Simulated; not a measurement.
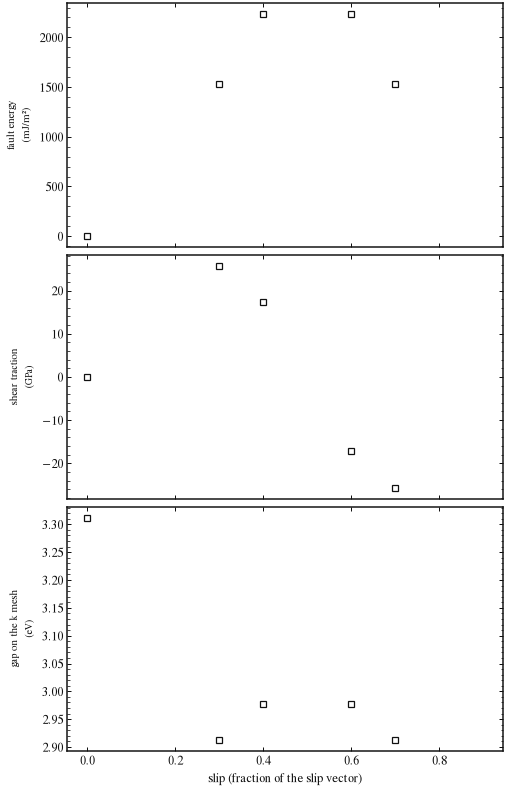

The plot gives the computed fault energy, shear traction and gap on the k mesh against slip for AlN, space group F-43m (No. 216).

The given structure:
```
CELL_PARAMETERS angstrom
2.20159 -2.20159 0.00000
2.20159 0.00000 -2.20159
8.80635 8.80635 8.80635
ATOMIC_POSITIONS crystal
Al 0.00000 0.00000 0.39580
Al 0.33333 0.33333 0.22913
Al 0.66667 0.66667 0.56247
Al 0.00000 0.00000 0.89580
Al 0.33333 0.33333 0.72913
Al 0.66667 0.66667 0.06247
N 0.66667 0.66667 0.43747
N 0.00000 0.00000 0.27080
N 0.33333 0.33333 0.60413
N 0.66667 0.66667 0.93747
N 0.00000 0.00000 0.77080
N 0.33333 0.33333 0.10413
```

Method: rigid slide of a crystal across a plane by tilting cell vector c, one fault a cell, unrelaxed, by plane-wave density functional theory with PAW datasets, free energies less that of the undisturbed cell; scalar-relativistic. Level: PBE, no spin polarisation.

| setting | value |
| --- | --- |
| wave cutoff | 420 eV |
| k mesh | 8×8×2 |
| occupations | Gaussian |
| smearing width | 0.05 eV |
| k shift | (0, 0, 0) (mesh steps) |
| start | relaxed |
| height of the cut | 0 (fraction of cell vector c) |
| slip vector | (1, 0) (multiples of cell vectors a and b) |

The points at slip 0.6, 0.7, 0.8 and 0.9 follow from computed ones by symmetry.

The points at slip 0.1, 0.2, 0.5, 0.8 and 0.9 are left out of the plot. What values does the calculation give there?

```csv
slip (fraction of the slip vector),fault energy (mJ/m²),shear traction (GPa),gap on the k mesh (eV)
0.1,195.4,12.43,3.162
0.2,754.5,22.75,2.997
0.5,2515.9,0.00,2.996
0.8,754.5,-22.75,2.997
0.9,195.4,-12.43,3.162
```

Timing: 6 of the runs behind this (PBE single point; inputs of 12 atoms) took 3.4 to 16 s of wall time each (median 11 s), on 2 threads of Arm Neoverse V2. Launch command: `dft run input.yaml --threads 2 --pin off --max-ram 5120MiB --backend cpu --events-out ev --progress --plain --runs-dir out`. The hosts were shared, and the program was a development build.
